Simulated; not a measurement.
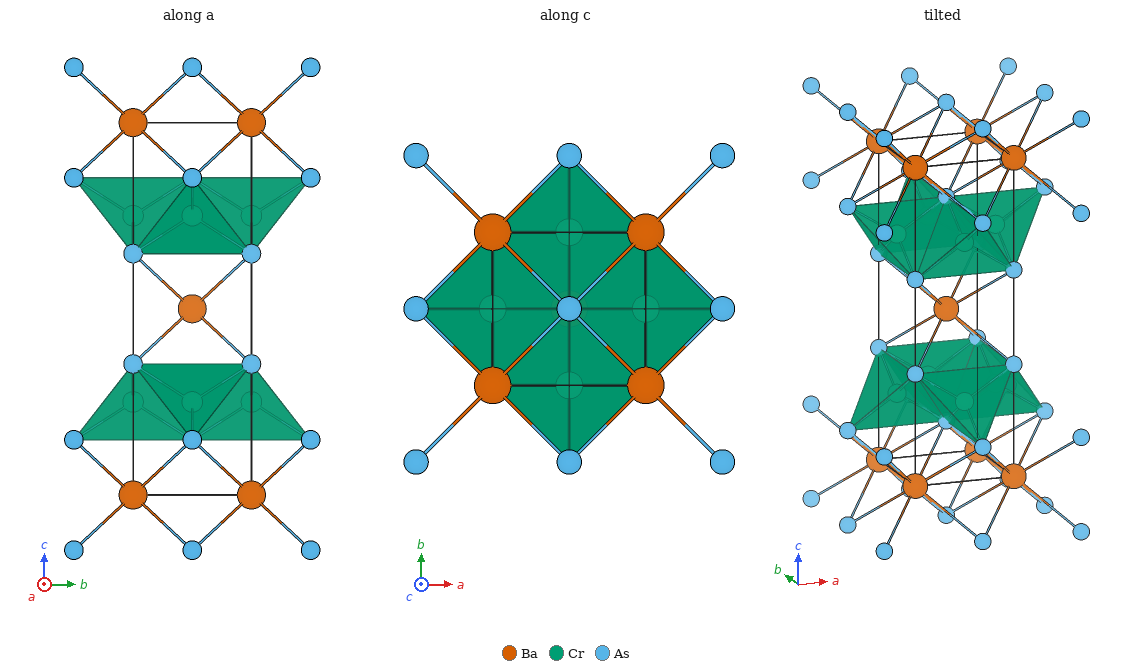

An orthographic polyhedral view of the structure, along the a axis, along the c axis and slightly off an axis. Lines trace the edges of the conventional unit cell. Some atoms of the next cells are drawn as well.

The composition is BaCr2As2.

### Which known structure type is this?

ThCr₂Si₂ type.

### How is As coordinated?

Four Cr and four Ba.

### How many neighbours does Ba have, and of what kind?

Eight As in a cubic arrangement. Some metal-metal contacts may not be counted.

### Describe the connectivity.

With all bonds counted the structure is a three-dimensional framework. Leaving out the bonds to Ba, what remains is CrAs layers parallel to (001).

The structure comes from a structure listed in the Materials Project. Earlier steps of the study may have refined or changed the cell and positions. It went into a calculation with the program.

At this level of theory the cell isn't at rest (stretched, at -5 GPa), so its distances can differ from those at equilibrium, the more so the softer the solid.

The PBE single point behind this (5 atoms in its input) took 48 s of wall time on one thread of Arm Neoverse V1, with a peak memory of 0.75 GiB. Command: `dft run input.yaml --threads 1 --pin off --max-ram 2560MiB --backend cpu --events-out ev --progress --plain --runs-dir out`. The host was shared, so the time is rough. The program was a development build.
